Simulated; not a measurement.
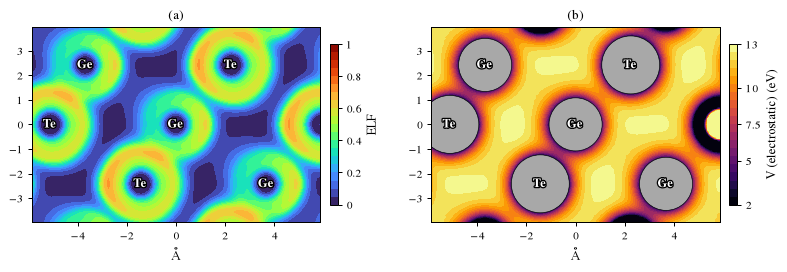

GeTe. (a) ELF; (b) electrostatic potential energy of an electron on the (110) plane of the conventional cell. Grey discs cover the atomic cores in the potential map.

Space group R3m; a structure from a database of computed crystals, not necessarily the ambient phase.

Level of theory: DFT, PBEsol, PAW with the program's default frozen-core files, scalar-relativistic.

In a PAW calculation such maps are meaningful between the atoms, not at the nuclei.

```cif
data_structure
_symmetry_space_group_name_H-M 'P 1'
_symmetry_Int_Tables_number 1
_cell_length_a 4.1890
_cell_length_b 4.1890
_cell_length_c 11.0371
_cell_angle_alpha 90.000
_cell_angle_beta 90.000
_cell_angle_gamma 120.000
_cell_volume 167.73
loop_
_atom_site_label
_atom_site_type_symbol
_atom_site_fract_x
_atom_site_fract_y
_atom_site_fract_z
_atom_site_occupancy
Ge1 Ge 0.00000 0.00000 0.99222 1
Ge2 Ge 0.33333 0.66667 0.65889 1
Ge3 Ge 0.66667 0.33333 0.32556 1
Te1 Te 0.66667 0.33333 0.86211 1
Te2 Te 0.00000 0.00000 0.52878 1
Te3 Te 0.33333 0.66667 0.19544 1
```

Q: Read the bonding off the picture.

A: Atoms in the plane: Ge and Te.
Ge–Te (2.81 Å): the ELF peaks at about 0.65 in the valence shell of Te, 1.3 Å from its nucleus, and is about 0.65 at the midpoint.
Outside the cores the potential energy rises away from the atoms and is highest about 2.5 Å from the nearest atoms; its zero is arbitrary.

Run time: the run behind this (2 atoms in its input) took 24 s on one thread of Intel Xeon Platinum 8488C (Sapphire Rapids), with a peak memory of 0.49 GiB. Launch command: `dft run input.yaml --threads 1 --pin off --max-ram 2048MiB --backend cpu --events-out ev --progress --plain --runs-dir out`. The host was shared, so the time is rough. The program was a development build.
